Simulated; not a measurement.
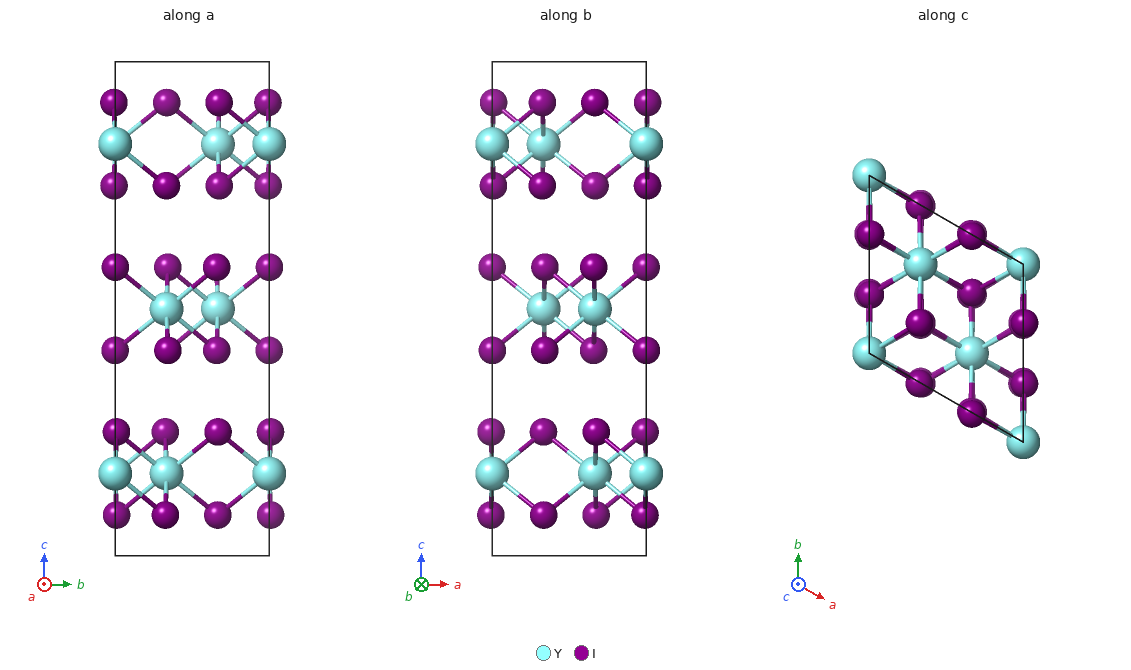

Crystal structure, ball-and-stick style, seen along the a axis, along the b axis and along the c axis. The outline marks the conventional unit cell.

The cell is given by a = 7.493 Å, b = 7.493 Å, c = 20.809 Å, α = 90.00°, β = 90.00°, γ = 120.00°.

The composition is YI$_{3}$.

Q: Lattice type?

A: Rhombohedral (trigonal R) lattice; the crystal system is trigonal.

Q: What is Y bonded to?

A: Each Y has six I in an octahedral arrangement at about 3.0 Å.

Q: What does the coordination shell of I look like?

A: Two Y in a bent arrangement at about 3.0 Å.

Q: How far does the bonding extend?

A: The contacts within bonding distance build YI3 layers parallel to (001).

Origin of the cell: a measured structure from the Crystallography Open Database. Earlier steps of the study may have refined or changed the cell and positions. It went into a calculation with the program.

Run time: the PBE band structure behind this (8 atoms in its input) took 20 s (wall time) on 2 threads of AMD EPYC 7R13 (Zen 3), with a peak memory of 1.3 GiB. The host was shared, and the program was a development build.
